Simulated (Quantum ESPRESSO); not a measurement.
Run report: TiAl, single-point calculation

TiAl (2 atoms in the cell), computed with Kohn-Sham DFT of a periodic cell, PBE, SSSP 1.3 efficiency PBE, no spin polarisation (Quantum ESPRESSO 7.5).

The structure derives from a Materials Project entry. The volume is scaled by 1.04.

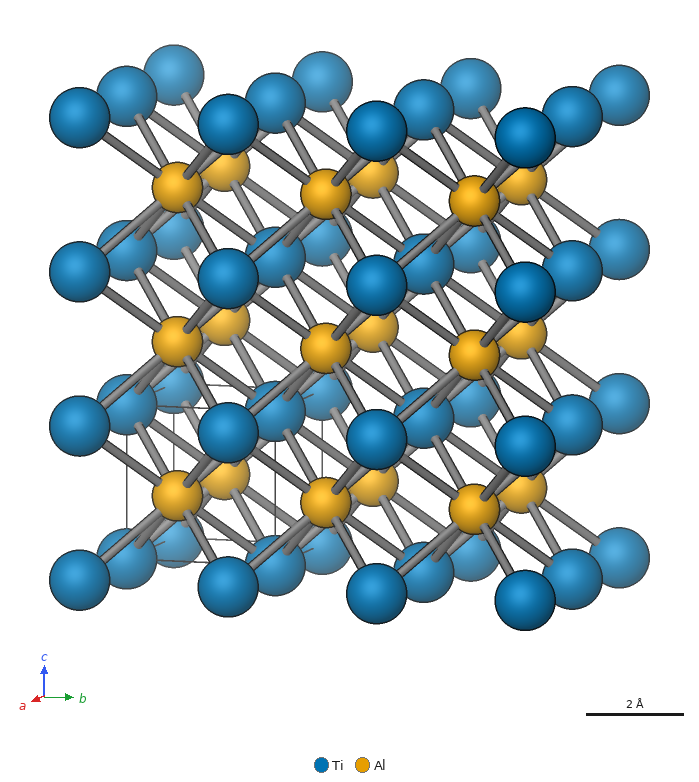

The structure as given in the input (ball-and-stick view of the cell of the calculation, repeated 2 × 3 × 3, seen slightly off an axis). Near neighbours in the crystal (not all of them lie inside the picture): Ti has 8 Al at 2.79 Å; Al has 8 Ti at 2.79 Å.

### Summary

- outcome: converged
- space group (tolerance 0.01 Å): Pm-3m (221)
- electrons treated: 15
- free energy: −2160.4725 eV
- Fermi energy: 10.932 eV
- gap on the k-point mesh: none (metallic)
- pressure: −3.29 GPa
- largest force (length of the vector): under 0.001 eV/Å
- hardware: 1 thread of Arm Neoverse V2, 24 GiB of memory available, shared host
- wall time: 19 s
- peak memory: 0.16 GiB

### Notes

Notes on the run: negative rho.

### The input
```
&CONTROL
  calculation = 'scf'
  prefix = 'pwscf'
  outdir = './tmp'
  pseudo_dir = './pseudo'
  tprnfor = .true.
  tstress = .true.
  disk_io = 'nowf'
/
&SYSTEM
  ibrav = 0
  nat = 2
  ntyp = 2
  ecutwfc = 55
  ecutrho = 440
  nbnd = 13
  occupations = 'smearing'
  smearing = 'fd'
  degauss = 0.00367493
/
&ELECTRONS
  conv_thr = 4d-10
  electron_maxstep = 120
  mixing_beta = 0.5
/
ATOMIC_SPECIES
Ti    47.8670 ti_pbe_v1.4.uspp.F.UPF
Al    26.9815 Al.pbe-n-kjpaw_psl.1.0.0.UPF
CELL_PARAMETERS angstrom
   3.2208985869    0.0000000000    0.0000000000
   0.0000000000    3.2208985869    0.0000000000
   0.0000000000    0.0000000000    3.2208985869
ATOMIC_POSITIONS crystal
Ti     0.0000000000    0.0000000000    0.0000000000
Al     0.5000000000    0.5000000000    0.5000000000
K_POINTS automatic
8 8 8 0 0 0
```

Command:
```bash
OMP_NUM_THREADS=1 pw.x -in pw.in > pw.out
```

### Log
```
This program is part of the open-source Quantum ESPRESSO suite
     for quantum simulation of materials; please cite
         "P. Giannozzi et al., J. Phys.:Condens. Matter 21 395502 (2009);
         "P. Giannozzi et al., J. Phys.:Condens. Matter 29 465901 (2017);
         "P. Giannozzi et al., J. Chem. Phys. 152 154105 (2020);
          URL
     in publications or presentations arising from this work. More details at

     file Al.pbe-n-kjpaw_psl.1.0.0.UPF: wavefunction(s)  3S 3P renormalized
     Message from routine setup:
     using ibrav=0 with symmetry is DISCOURAGED, use correct ibrav instead

     G-vector sticks info
     --------------------
     sticks:   dense  smooth     PW     G-vecs:    dense   smooth      PW
     Sum        1305     657    197                35033    12533    2109

     Using Slab Decomposition

     bravais-lattice index     =            0
     lattice parameter (alat)  =       6.0866  a.u.
     unit-cell volume          =     225.4902 (a.u.)^3
     number of atoms/cell      =            2
     number of atomic types    =            2
     number of electrons       =        15.00
     number of Kohn-Sham states=           13
     kinetic-energy cutoff     =      55.0000  Ry
     charge density cutoff     =     440.0000  Ry
     scf convergence threshold =      4.0E-10
     mixing beta               =       0.5000
     number of iterations used =            8  plain     mixing
     Exchange-correlation= SLA  PW   PBX  PBC
                           (   1   4   3   4   0   0   0)

     celldm(1)=   6.086616  celldm(2)=   0.000000  celldm(3)=   0.000000
     celldm(4)=   0.000000  celldm(5)=   0.000000  celldm(6)=   0.000000

     crystal axes: (cart. coord. in units of alat)
               a(1) = (   1.000000   0.000000   0.000000 )
               a(2) = (   0.000000   1.000000   0.000000 )
               a(3) = (   0.000000   0.000000   1.000000 )

     reciprocal axes: (cart. coord. in units 2 pi/alat)
               b(1) = (  1.000000  0.000000  0.000000 )
               b(2) = (  0.000000  1.000000  0.000000 )
               b(3) = (  0.000000  0.000000  1.000000 )

     PseudoPot. # 1 for Ti read from file:
     ti_pbe_v1.4.uspp.F.UPF
     Pseudo is Ultrasoft + core correction, Zval = 12.0
     Generated by new atomic code, or converted to UPF format
     Using radial grid of  851 points,  6 beta functions with:
                l(1) =   0
                l(2) =   0
                l(3) =   1
                l(4) =   1
                l(5) =   2
                l(6) =   2
     Q(r) pseudized with  6 coefficients,  rinner =    1.000   1.000   1.000
                                                       1.000   1.000

     PseudoPot. # 2 for Al read from file:
     Al.pbe-n-kjpaw_psl.1.0.0.UPF
     Pseudo is Projector augmented-wave + core cor, Zval =  3.0
     Generated using "atomic" code by A. Dal Corso  v.5.1
     Shape of augmentation charge: PSQ
     Using radial grid of 1135 points,  6 beta functions with:
                l(1) =   0
                l(2) =   0
                l(3) =   1
                l(4) =   1
                l(5) =   2
                l(6) =   2
     Q(r) pseudized with 0 coefficients

     atomic species   valence    mass     pseudopotential
     Ti               12.00    47.86700     Ti( 1.00)
     Al                3.00    26.98150     Al( 1.00)

     48 Sym. Ops., with inversion, found

   Cartesian axes

     site n.     atom                  positions (alat units)
         1        Ti     tau(   1) = (   0.0000000   0.0000000   0.0000000  )
         2        Al     tau(   2) = (   0.5000000   0.5000000   0.5000000  )

     number of k points=    35  Fermi-Dirac smearing, width (Ry)=  0.0037
                       cart. coord. in units 2pi/alat
        k(    1) = (   0.0000000   0.0000000   0.0000000), wk =   0.0039062
        k(    2) = (   0.0000000   0.0000000   0.1250000), wk =   0.0234375
        k(    3) = (   0.0000000   0.0000000   0.2500000), wk =   0.0234375
        k(    4) = (   0.0000000   0.0000000   0.3750000), wk =   0.0234375
        k(    5) = (   0.0000000   0.0000000  -0.5000000), wk =   0.0117188
        k(    6) = (   0.0000000   0.1250000   0.1250000), wk =   0.0468750
        k(    7) = (   0.0000000   0.1250000   0.2500000), wk =   0.0937500
        k(    8) = (   0.0000000   0.1250000   0.3750000), wk =   0.0937500
        k(    9) = (   0.0000000   0.1250000  -0.5000000), wk =   0.0468750
        k(   10) = (   0.0000000   0.2500000   0.2500000), wk =   0.0468750
        k(   11) = (   0.0000000   0.2500000   0.3750000), wk =   0.0937500
        k(   12) = (   0.0000000   0.2500000  -0.5000000), wk =   0.0468750
        k(   13) = (   0.0000000   0.3750000   0.3750000), wk =   0.0468750
        k(   14) = (   0.0000000   0.3750000  -0.5000000), wk =   0.0468750
        k(   15) = (   0.0000000  -0.5000000  -0.5000000), wk =   0.0117188
        k(   16) = (   0.1250000   0.1250000   0.1250000), wk =   0.0312500
        k(   17) = (   0.1250000   0.1250000   0.2500000), wk =   0.0937500
        k(   18) = (   0.1250000   0.1250000   0.3750000), wk =   0.0937500
        k(   19) = (   0.1250000   0.1250000  -0.5000000), wk =   0.0468750
        k(   20) = (   0.1250000   0.2500000   0.2500000), wk =   0.0937500
        k(   21) = (   0.1250000   0.2500000   0.3750000), wk =   0.1875000
        k(   22) = (   0.1250000   0.2500000  -0.5000000), wk =   0.0937500
        k(   23) = (   0.1250000   0.3750000   0.3750000), wk =   0.0937500
        k(   24) = (   0.1250000   0.3750000  -0.5000000), wk =   0.0937500
        k(   25) = (   0.1250000  -0.5000000  -0.5000000), wk =   0.0234375
        k(   26) = (   0.2500000   0.2500000   0.2500000), wk =   0.0312500
        k(   27) = (   0.2500000   0.2500000   0.3750000), wk =   0.0937500
        k(   28) = (   0.2500000   0.2500000  -0.5000000), wk =   0.0468750
        k(   29) = (   0.2500000   0.3750000   0.3750000), wk =   0.0937500
        k(   30) = (   0.2500000   0.3750000  -0.5000000), wk =   0.0937500
        k(   31) = (   0.2500000  -0.5000000  -0.5000000), wk =   0.0234375
        k(   32) = (   0.3750000   0.3750000   0.3750000), wk =   0.0312500
        k(   33) = (   0.3750000   0.3750000  -0.5000000), wk =   0.0468750
        k(   34) = (   0.3750000  -0.5000000  -0.5000000), wk =   0.0234375
        k(   35) = (  -0.5000000  -0.5000000  -0.5000000), wk =   0.0039062

     Dense  grid:    35033 G-vectors     FFT dimensions: (  45,  45,  45)

     Smooth grid:    12533 G-vectors     FFT dimensions: (  30,  30,  30)

     Check: negative core charge=   -0.000002

     Initial potential from superposition of free atoms

     starting charge      13.9977, renormalised to      15.0000

     negative rho (up, down):  1.390E-03 0.000E+00
     Starting wfcs are   14 randomized atomic wfcs

     Self-consistent Calculation

     iteration #  1     ecut=    55.00 Ry     beta= 0.50
     Davidson diagonalization with overlap
     ethr =  1.00E-02,  avg # of iterations =  3.7

     negative rho (up, down):  1.661E-03 0.000E+00

     total energy              =    -158.56751895 Ry
     estimated scf accuracy    <       0.57817751 Ry

     iteration #  2     ecut=    55.00 Ry     beta= 0.50
     Davidson diagonalization with overlap
     ethr =  3.85E-03,  avg # of iterations =  2.9

     negative rho (up, down):  9.414E-04 0.000E+00

     total energy              =    -158.69951445 Ry
     estimated scf accuracy    <       0.46705734 Ry

     iteration #  3     ecut=    55.00 Ry     beta= 0.50
     Davidson diagonalization with overlap
     ethr =  3.11E-03,  avg # of iterations =  1.8

     negative rho (up, down):  5.187E-04 0.000E+00

     total energy              =    -158.78879974 Ry
     estimated scf accuracy    <       0.00769018 Ry

     iteration #  4     ecut=    55.00 Ry     beta= 0.50
     Davidson diagonalization with overlap
     ethr =  5.13E-05,  avg # of iterations =  3.4

     negative rho (up, down):  5.577E-04 0.000E+00

     total energy              =    -158.79136924 Ry
     estimated scf accuracy    <       0.00175272 Ry

     iteration #  5     ecut=    55.00 Ry     beta= 0.50
     Davidson diagonalization with overlap
     ethr =  1.17E-05,  avg # of iterations =  3.1

     negative rho (up, down):  4.766E-04 0.000E+00

     total energy              =    -158.79176032 Ry
     estimated scf accuracy    <       0.00014327 Ry

     iteration #  6     ecut=    55.00 Ry     beta= 0.50
     Davidson diagonalization with overlap
     ethr =  9.55E-07,  avg # of iterations =  2.9

     negative rho (up, down):  4.806E-04 0.000E+00

     total energy              =    -158.79179370 Ry
     estimated scf accuracy    <       0.00004302 Ry

     iteration #  7     ecut=    55.00 Ry     beta= 0.50
     Davidson diagonalization with overlap
     ethr =  2.87E-07,  avg # of iterations =  1.7

     negative rho (up, down):  4.823E-04 0.000E+00

     total energy              =    -158.79179894 Ry
     estimated scf accuracy    <       0.00000077 Ry

     iteration #  8     ecut=    55.00 Ry     beta= 0.50
     Davidson diagonalization with overlap
     ethr =  5.16E-09,  avg # of iterations =  3.6

     negative rho (up, down):  4.838E-04 0.000E+00

     total energy              =    -158.79179915 Ry
     estimated scf accuracy    <       0.00000006 Ry

     iteration #  9     ecut=    55.00 Ry     beta= 0.50
     Davidson diagonalization with overlap
     ethr =  4.05E-10,  avg # of iterations =  2.3

     negative rho (up, down):  4.837E-04 0.000E+00

     total energy              =    -158.79179916 Ry
     estimated scf accuracy    <          5.5E-10 Ry

     iteration # 10     ecut=    55.00 Ry     beta= 0.50
     Davidson diagonalization with overlap
     ethr =  3.66E-12,  avg # of iterations =  4.1

     negative rho (up, down):  4.836E-04 0.000E+00

     total energy              =    -158.79179916 Ry
     estimated scf accuracy    <          5.2E-09 Ry

     iteration # 11     ecut=    55.00 Ry     beta= 0.50
     Davidson diagonalization with overlap
     ethr =  3.66E-12,  avg # of iterations =  3.3

     negative rho (up, down):  4.836E-04 0.000E+00

     End of self-consistent calculation

          k = 0.0000 0.0000 0.0000 (  1551 PWs)   bands (ev):

   -46.0325 -22.2374 -22.2374 -22.2374   1.8233   9.5781   9.5781  12.6497
    12.6497  12.6497  15.1578  15.1578  15.1578

          k = 0.0000 0.0000 0.1250 (  1555 PWs)   bands (ev):

   -46.0307 -22.2592 -22.2355 -22.2355   2.0637   9.4196   9.6830  12.2853
    12.2853  12.6770  14.3114  15.7044  15.7044

          k = 0.0000 0.0000 0.2500 (  1554 PWs)   bands (ev):

   -46.0263 -22.3117 -22.2309 -22.2309   2.7652   8.6177   9.9580  11.6777
    11.6777  12.7440  13.5239  16.8809  16.8809

          k = 0.0000 0.0000 0.3750 (  1534 PWs)   bands (ev):

   -46.0219 -22.3637 -22.2263 -22.2263   3.8644   7.1261  10.2731  11.2320
    11.2320  12.8125  13.5908  17.7266  18.3379

          k = 0.0000 0.0000-0.5000 (  1542 PWs)   bands (ev):

   -46.0201 -22.3851 -22.2244 -22.2244   4.9435   5.8503  10.4193  11.0731
    11.0731  12.8414  13.7606  17.4001  20.0302

          k = 0.0000 0.1250 0.1250 (  1542 PWs)   bands (ev):

   -46.0289 -22.2582 -22.2561 -22.2336   2.2994   9.4609   9.6213  11.8694
    12.1967  12.4908  14.6134  14.9729  16.1825

          k = 0.0000 0.1250 0.2500 (  1553 PWs)   bands (ev):

   -46.0245 -22.3093 -22.2521 -22.2290   2.9860   8.7551   9.8484  11.3405
    11.7165  12.5001  13.7839  15.7746  17.2629

          k = 0.0000 0.1250 0.3750 (  1548 PWs)   bands (ev):

   -46.0202 -22.3608 -22.2472 -22.2244   4.0549   7.2977  10.2193  10.9948
    11.2979  12.5825  13.6441  16.7314  18.6124

          k = 0.0000 0.1250-0.5000 (  1558 PWs)   bands (ev):

   -46.0183 -22.3821 -22.2451 -22.2225   5.0592   6.1010  10.4931  10.7454
    11.1449  12.6198  13.7432  17.1550  18.6909

          k = 0.0000 0.2500 0.2500 (  1554 PWs)   bands (ev):

   -46.0202 -22.3054 -22.3011 -22.2244   3.6235   9.0386   9.1926  11.0259
    11.7250  12.1186  13.9138  15.0406  18.1231

          k = 0.0000 0.2500 0.3750 (  1556 PWs)   bands (ev):

   -46.0159 -22.3540 -22.2973 -22.2198   4.5880   7.7699   9.6374  10.8214
    11.4633  12.1127  13.6783  15.5873  17.8044

          k = 0.0000 0.2500-0.5000 (  1556 PWs)   bands (ev):

   -46.0141 -22.3748 -22.2948 -22.2180   5.3787   6.8161   9.9834  10.5739
    11.3286  12.1578  13.6705  16.3607  16.8303

          k = 0.0000 0.3750 0.3750 (  1560 PWs)   bands (ev):

   -46.0116 -22.3481 -22.3460 -22.2153   5.3243   8.1995   8.9382  10.5918
    11.6011  11.7625  13.5888  15.2758  16.5755

          k = 0.0000 0.3750-0.5000 (  1560 PWs)   bands (ev):

   -46.0099 -22.3675 -22.3442 -22.2134   5.7919   7.8790   9.1977  10.2366
    11.5299  11.7665  13.5590  15.6708  15.7028

          k = 0.0000-0.5000-0.5000 (  1596 PWs)   bands (ev):

   -46.0081 -22.3645 -22.3645 -22.2115   6.0150   8.8356   8.8356   9.5108
    11.6195  11.6195  13.5235  15.3976  15.4193

          k = 0.1250 0.1250 0.1250 (  1554 PWs)   bands (ev):

   -46.0271 -22.2572 -22.2541 -22.2541   2.5305   9.5547   9.5547  11.6514
    12.1003  12.1003  15.1080  15.1080  15.4140

          k = 0.1250 0.1250 0.2500 (  1554 PWs)   bands (ev):

   -46.0227 -22.3069 -22.2510 -22.2492   3.2023   8.8824   9.8072  11.3052
    11.4489  12.1923  14.0945  16.0426  16.0929

          k = 0.1250 0.1250 0.3750 (  1547 PWs)   bands (ev):

   -46.0184 -22.3580 -22.2459 -22.2444   4.2414   7.4681  10.1379  10.9114
    11.3014  12.3095  13.7450  16.8892  17.0374

          k = 0.1250 0.1250-0.5000 (  1548 PWs)   bands (ev):

   -46.0166 -22.3791 -22.2438 -22.2424   5.1808   6.3406  10.4056  10.5926
    11.3026  12.3568  13.7582  17.2336  17.9202

          k = 0.1250 0.2500 0.2500 (  1548 PWs)   bands (ev):

   -46.0184 -22.3030 -22.2989 -22.2452   3.8259   9.1913   9.2094  11.0811
    11.3528  11.8402  14.3244  15.1599  16.7072

          k = 0.1250 0.2500 0.3750 (  1555 PWs)   bands (ev):

   -46.0142 -22.3513 -22.2950 -22.2403   4.7645   7.9276   9.5550  10.8964
    11.4064  11.8786  13.8714  15.6462  17.3979

          k = 0.1250 0.2500-0.5000 (  1558 PWs)   bands (ev):

   -46.0124 -22.3720 -22.2926 -22.2383   5.5179   7.0136   9.7233  10.7299
    11.5509  11.8923  13.7417  16.2392  17.1483

          k = 0.1250 0.3750 0.3750 (  1569 PWs)   bands (ev):

   -46.0099 -22.3455 -22.3435 -22.2355   5.4911   8.3429   8.8304  10.6340
    11.6098  11.8239  13.7612  15.1492  16.5722

          k = 0.1250 0.3750-0.5000 (  1558 PWs)   bands (ev):

   -46.0081 -22.3649 -22.3417 -22.2335   5.9584   7.9680   9.0125  10.3705
    11.7869  11.8134  13.6298  15.3083  15.7999

          k = 0.1250-0.5000-0.5000 (  1556 PWs)   bands (ev):

   -46.0064 -22.3619 -22.3619 -22.2315   6.2017   8.6697   8.6697   9.8409
    11.8901  11.8901  13.5322  14.9820  15.3716

          k = 0.2500 0.2500 0.2500 (  1550 PWs)   bands (ev):

   -46.0142 -22.2988 -22.2934 -22.2934   4.4055   9.2293   9.2293  10.7008
    11.4325  11.4325  15.1605  15.1605  15.3850

          k = 0.2500 0.2500 0.3750 (  1553 PWs)   bands (ev):

   -46.0099 -22.3449 -22.2910 -22.2880   5.2615   8.2875   9.2125  11.0965
    11.2091  11.7631  14.2215  15.3195  16.1549

          k = 0.2500 0.2500-0.5000 (  1548 PWs)   bands (ev):

   -46.0082 -22.3652 -22.2886 -22.2857   5.9059   7.5214   9.1934  11.1538
    11.4210  11.9791  13.8282  15.2318  17.1537

          k = 0.2500 0.3750 0.3750 (  1561 PWs)   bands (ev):

   -46.0057 -22.3393 -22.3375 -22.2840   5.9610   8.5365   8.5883  10.9287
    11.7336  11.9698  14.2457  14.3799  15.9766

          k = 0.2500 0.3750-0.5000 (  1546 PWs)   bands (ev):

   -46.0040 -22.3585 -22.3357 -22.2817   6.4269   8.0830   8.6372  10.9364
    11.9510  12.3733  13.7877  14.0874  15.9662

          k = 0.2500-0.5000-0.5000 (  1568 PWs)   bands (ev):

   -46.0022 -22.3557 -22.3557 -22.2795   6.7353   8.3358   8.3358  10.7817
    12.5451  12.5451  13.5531  13.6463  15.2282

          k = 0.3750 0.3750 0.3750 (  1550 PWs)   bands (ev):

   -46.0015 -22.3337 -22.3314 -22.3314   6.6207   8.3665   8.3665  11.6859
    12.1130  12.1130  13.2604  14.9677  14.9677

          k = 0.3750 0.3750-0.5000 (  1546 PWs)   bands (ev):

   -45.9998 -22.3520 -22.3303 -22.3289   7.0695   8.0815   8.2795  12.0065
    12.1716  12.6928  13.0262  13.9062  15.5311

          k = 0.3750-0.5000-0.5000 (  1552 PWs)   bands (ev):

   -45.9981 -22.3494 -22.3494 -22.3271   7.4876   8.0580   8.0580  12.0999
    12.1683  13.3170  13.3170  13.5741  14.7467

          k =-0.5000-0.5000-0.5000 (  1568 PWs)   bands (ev):

   -45.9963 -22.3468 -22.3468 -22.3468   7.9538   7.9538   7.9538  11.3321
    13.5829  13.5829  13.7396  13.7396  13.7396

     the Fermi energy is    10.9323 ev

!    total energy              =    -158.79179916 Ry
     estimated scf accuracy    <          1.9E-10 Ry
     smearing contrib. (-TS)   =      -0.00177185 Ry
     internal energy E=F+TS    =    -158.79002731 Ry

     The total energy is F=E-TS. E is the sum of the following terms:
     one-electron contribution =     -54.74915950 Ry
     hartree contribution      =      32.12083671 Ry
     xc contribution           =     -20.66443076 Ry
     ewald contribution        =     -80.80777359 Ry
     one-center paw contrib.   =     -34.68950017 Ry

     convergence has been achieved in  11 iterations

     negative rho (up, down):  4.836E-04 0.000E+00

     Forces acting on atoms (cartesian axes, Ry/au):

     atom    1 type  1   force =     0.00000000    0.00000000    0.00000000
     atom    2 type  2   force =     0.00000000    0.00000000    0.00000000

     Total force =     0.000000     Total SCF correction =     0.000000

     Computing stress (Cartesian axis) and pressure

     negative rho (up, down):  4.836E-04 0.000E+00
          total   stress  (Ry/bohr**3)                   (kbar)     P=      -32.88
  -0.00022352   0.00000000   0.00000000          -32.88        0.00        0.00
   0.00000000  -0.00022352   0.00000000            0.00      -32.88        0.00
   0.00000000   0.00000000  -0.00022352            0.00        0.00      -32.88

=------------------------------------------------------------------------------=
   JOB DONE.
=------------------------------------------------------------------------------=
```

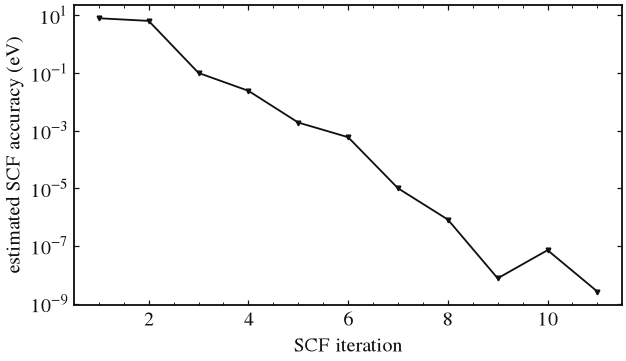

Convergence of the self-consistent field: estimated SCF accuracy against the iteration. The field takes 11 iterations in all.
